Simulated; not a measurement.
```
CELL_PARAMETERS angstrom
4.17840 0.00000 0.00000
0.00000 4.20353 0.00000
0.00000 0.00000 5.17361
ATOMIC_POSITIONS crystal
Cu 0.25000 0.25000 0.50000
Cu 0.75000 0.75000 0.50000
Cu 0.25000 0.75000 0.00000
Cu 0.75000 0.25000 0.00000
O 0.00000 0.50000 0.75000
O 0.50000 0.00000 0.75000
O 0.00000 0.50000 0.25000
O 0.50000 0.00000 0.25000
```

Space group Cccm; a cell that goes back to a database of computed crystals (as listed there, or changed since), not necessarily the ambient phase; computed without spin polarisation; Hubbard U of 4 eV on Cu d only.

Method: DFT PBE+U, scalar-relativistic, plane waves, PAW.

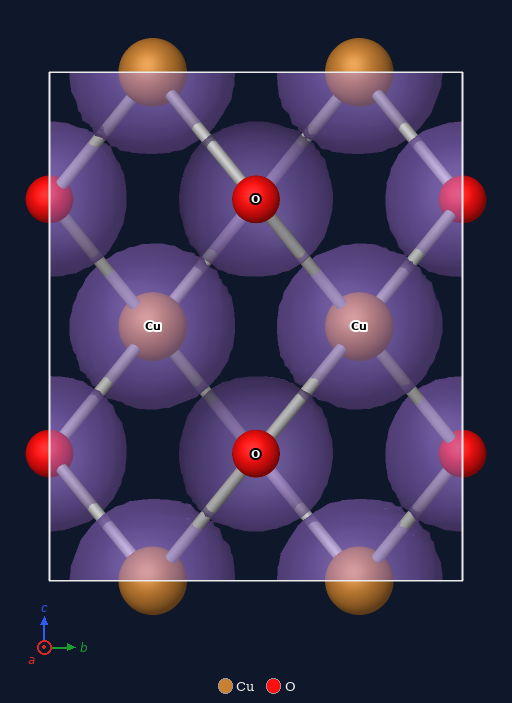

CuO. Isosurface of the valence charge density (pseudo) at 0.8 e/Å³ (purple), seen along the a axis. Sticks mark near contacts.

Question: How is the density connected at this value?

Answer: At this value the density breaks into separate islands; it holds about 85 % of the electrons treated as valence (semicore included). It bridges none of the near contacts. It is pinched off along the sampled Cu–O (1.97 Å) contacts. On the grid the lowest density along these lines, outside the cores, is 0.62 e/Å³ (Cu–O, 1.97 Å).

Question: Does the calculation make it a metal, or give it a gap?

Answer: It has no gap at the Fermi level in this calculation; for some compounds with open d or f shells that is a failure of the functional, or of the magnetic order tried, and not a property.

The PBE+U single point behind this (4 atoms in its input) took 26 s of wall time on 2 threads of Arm Neoverse V1, with a peak memory of 0.98 GiB. The command was `dft run input.yaml --threads 2 --pin off --max-ram 5120MiB --backend cpu --events-out ev --progress --plain --runs-dir out`. The host was shared, and the program was a development build.
